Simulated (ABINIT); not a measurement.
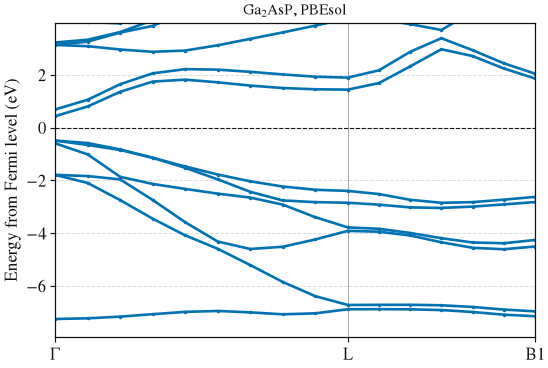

Band structure. Energies are counted from the Fermi level.

System: Ga₂AsP, space group R3m, 4 atoms in the primitive cell; a = 3.930 Å, c = 19.252 Å (hexagonal axes).

Method: PBEsol, JTH PAW PBE v2.0, no spin polarisation, no spin-orbit coupling, 8×8×8 k mesh, 544 eV cutoff (ABINIT 10.8.3 (patched build)).

Question: Metal, semiconductor or insulator, and what is the gap?

Answer: The material is gapped. The gap along this path is 0.93 eV and direct: both edges lie at Γ.

Question: What are the direct gaps at B1, Γ and L?

Answer: The direct gaps are 4.49 eV at B1, 0.93 eV at Γ and 3.84 eV at L.

Question: How many bands meet at the valence-band top?

Answer: Two bands meet at the valence-band top at Γ: it is doubly degenerate (spin aside). The next level lies only 0.10 eV lower.

Question: How much do the top valence band and the lowest conduction band disperse along the path?

Answer: The top valence band spans 2.4 eV and the lowest conduction band 2.5 eV.

The PAW data sets were made with another functional. Spin-orbit coupling is left out, which matters for As. LDA, GGA and most meta-GGA functionals understate gaps. The cell comes from a database of computed structures, and whether it is the stable form of this composition wasn't checked. In reduced coordinates of the cell that was run, L is (0.5, 0, 0) and B1 is (0.5, 0.188, −0.188).

Cost: the PBEsol band structure behind this (4 atoms in its input) took 8.8 min (wall time) on one thread of Arm Neoverse V1. The command was `abinit run.abi > log 2>&1`. The host was shared with other jobs, which can slow a run.
